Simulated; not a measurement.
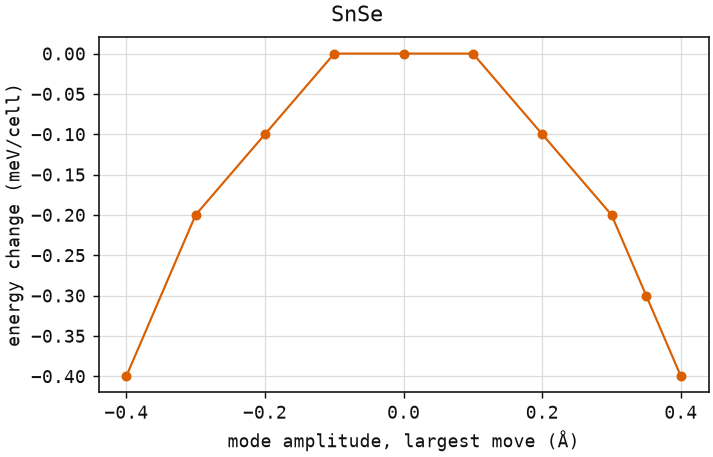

Plotted: energy change against mode amplitude for SnSe, space group P4/nmm (No. 129).

Structure:
```yaml
crystal:
  lattice:
    - [4.28609, 0.00000, 0.00000]
    - [0.00000, 4.28609, 0.00000]
    - [0.00000, 0.00000, 21.97970]
  atoms:
    - { symbol: Sn, position: [0.50000, 0.00000, 0.18570] }
    - { symbol: Sn, position: [0.50000, 0.00000, 0.68570] }
    - { symbol: Sn, position: [0.00000, 0.50000, 0.31430] }
    - { symbol: Sn, position: [0.00000, 0.50000, 0.81430] }
    - { symbol: Se, position: [0.50000, 0.00000, 0.30754] }
    - { symbol: Se, position: [0.50000, 0.00000, 0.80754] }
    - { symbol: Se, position: [0.00000, 0.50000, 0.19246] }
    - { symbol: Se, position: [0.00000, 0.50000, 0.69246] }
```

Displacement pattern for amplitude 1 (x, y, z for each atom, in the order of the cell):
```json
{"atom": "Sn1", "x": "0.00", "y": "0.00", "z": "-1.00"}
{"atom": "Sn2", "x": "0.00", "y": "0.00", "z": "1.00"}
{"atom": "Sn3", "x": "0.00", "y": "0.00", "z": "-1.00"}
{"atom": "Sn4", "x": "0.00", "y": "0.00", "z": "1.00"}
{"atom": "Se5", "x": "0.00", "y": "0.00", "z": "-1.00"}
{"atom": "Se6", "x": "0.00", "y": "0.00", "z": "1.00"}
{"atom": "Se7", "x": "0.00", "y": "0.00", "z": "-1.00"}
{"atom": "Se8", "x": "0.00", "y": "0.00", "z": "1.00"}
```

How it was computed, with an electronic-structure code: a normal mode of the cell frozen into a crystal at growing amplitude, by plane-wave density functional theory with PAW datasets, free energies less that of the undisturbed cell, pressure positive in compression; scalar-relativistic. Level: r2SCAN, no spin polarisation.

wave cutoff 500 eV; k mesh 6×6×2; occupations Gaussian; smearing width 0.05 eV; k shift (0, 0, 0) (mesh steps); start relaxed.

The points at mode amplitude −0.3, −0.1, 0.2 and 0.4 follow from computed ones by symmetry.

From this curve and the settings, what does the calculation give for the force along the mode, pressure and gap on the k mesh at the same points?

The force along the mode rises from −0.0022 eV/Å at mode amplitude −0.40 Å to 0.0022 eV/Å at 0.40 Å. The pressure stays at about −0.018 GPa. The gap on the k mesh stays open and runs from 1.749 eV at mode amplitude −0.40 Å to 1.749 eV at 0.40 Å, with its largest value, 1.765 eV, at 0.00 Å.

```
mode amplitude, largest move (Å)  force along the mode (eV/Å)  pressure (GPa)  gap on the k mesh (eV)
                           -0.40                      -0.0022          -0.019                   1.749
                           -0.30                      -0.0014          -0.019                   1.756
                           -0.20                      -0.0008          -0.018                   1.761
                           -0.10                      -0.0004          -0.018                   1.764
                            0.00                       0.0000          -0.018                   1.765
                            0.10                       0.0004          -0.018                   1.764
                            0.20                       0.0008          -0.018                   1.761
                            0.30                       0.0014          -0.019                   1.756
                            0.35                       0.0018          -0.019                   1.753
                            0.40                       0.0022          -0.019                   1.749
```

Timing: 6 of the runs behind this (r2SCAN single point; inputs of 8 atoms) took 65 to 82 s of wall time each (median 68 s), on 2 threads of Intel Xeon at 2.5 GHz (Skylake/Cascade Lake). Launch command: `dft run input.yaml --threads 2 --pin off --max-ram 5120MiB --backend cpu --events-out ev --progress --plain --runs-dir out`. The hosts were shared, and the program was a development build.
